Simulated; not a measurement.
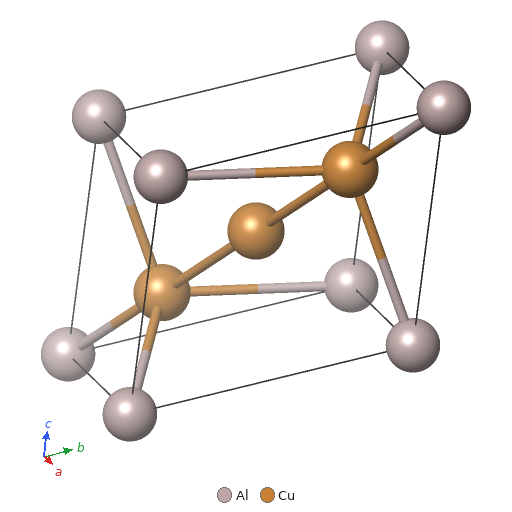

System: AlCu₃, space group Fm-3m (No. 225). The picture shows the cell.

The given structure:
```
CELL_PARAMETERS angstrom
0.00000 2.89067 2.89067
2.89067 0.00000 2.89067
2.89067 2.89067 0.00000
ATOMIC_POSITIONS crystal
Al 0.00000 0.00000 0.00000
Cu 0.50000 0.50000 0.50000
Cu 0.25000 0.25000 0.25000
Cu 0.75000 0.75000 0.75000
```

Displacement pattern for amplitude 1 (x, y, z for each atom, in the order of the cell):
```json
{"atom": "Al1", "x": "1.00", "y": "0.00", "z": "0.00"}
{"atom": "Cu2", "x": "0.06", "y": "0.00", "z": "0.00"}
{"atom": "Cu3", "x": "-0.24", "y": "0.00", "z": "0.00"}
{"atom": "Cu4", "x": "-0.24", "y": "0.00", "z": "0.00"}
```

Computed with an electronic-structure code: a normal mode of the cell frozen into a crystal at growing amplitude, by plane-wave density functional theory with PAW datasets, free energies less that of the undisturbed cell; scalar-relativistic. Level: r2SCAN, no spin polarisation.

wave cutoff 500 eV; k mesh 14×14×14; occupations Gaussian; smearing width 0.15 eV; k shift (0, 0, 0) (mesh steps); start relaxed.

The points at mode amplitude −0.15, −0.05, 0.1 and 0.2 follow from computed ones by symmetry.

What does the calculation give for the energy change and force along the mode against mode amplitude? The mode amplitude takes the values −0.200, −0.150, −0.100, −0.050, 0.000, 0.050, 0.100, 0.150, 0.175, 0.200 Å.

The energy rises on both sides of the starting structure, which is therefore the lowest of these points. The energy change is 229.3 meV/cell at mode amplitude −0.200 Å and 229.3 meV/cell at 0.200 Å; the lowest computed point is at mode amplitude 0.000 Å (0.0 meV/cell). The force along the mode falls from 2.29 eV/Å at mode amplitude −0.200 Å to −2.29 eV/Å at 0.200 Å, and changes sign near 0.000 Å. The harmonic force constant k (E = k x²/2 near the start) is 11.5 eV/Å².

```
mode amplitude, largest move (Å)  energy change (meV/cell)  force along the mode (eV/Å)
                          -0.200                     229.3                         2.29
                          -0.150                     129.1                         1.72
                          -0.100                      57.4                         1.15
                          -0.050                      14.4                         0.57
                           0.000                       0.0                         0.00
                           0.050                      14.4                        -0.57
                           0.100                      57.4                        -1.15
                           0.150                     129.1                        -1.72
                           0.175                     175.6                        -2.00
                           0.200                     229.3                        -2.29
```

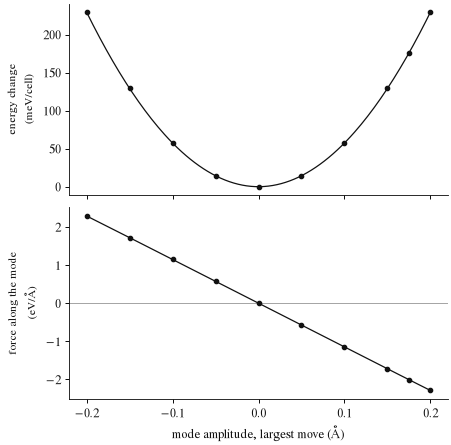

Time and hardware: 6 of the runs behind this (r2SCAN single point; inputs of 4 atoms) took 28 to 96 s of wall time each (median 76 s), on 2 threads of Intel Xeon at 2.5 GHz (Skylake/Cascade Lake). Launch command: `dft run input.yaml --threads 2 --pin off --max-ram 5120MiB --backend cpu --events-out ev --progress --plain --runs-dir out`. The hosts were shared, and the program was a development build.
